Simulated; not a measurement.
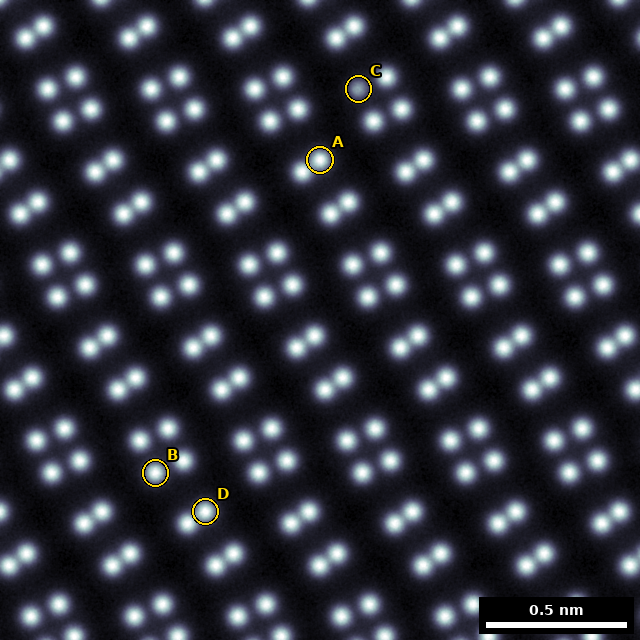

Z-contrast image of Si (C2/m, No. 12) along [110]. Simulation: incoherent imaging, intensity Z^1.7 per atom, probe width 0.50 Å, thin sample. The probe carries 25 % of its weight in a tail 2.5 times as wide. The display is stretched by a gamma of 0.65; percentages refer to the linear signal. Shot noise was added.

The sample is 2 repeats (14.4 Å) thick. One point defect was put into the perfect crystal, without relaxing the atoms around it. Brightness is counted from the darkest point of the image. Host structure: coordinates from a relaxation with DFT r2SCAN, scalar-relativistic, plane waves, PAW.

### Which ringed column holds the defect, and does it scatter more or less than its equals?

C; it scatters less. The column holds 2 atoms (Si) through the sample, and one Si atom is missing, so its peak drops to about 50 % of that of its equals.

Time and hardware: the r2SCAN cell relaxation behind this (8 atoms in its input) needed 88 s of wall time on 4 threads (processor not recorded). The program was a development build.
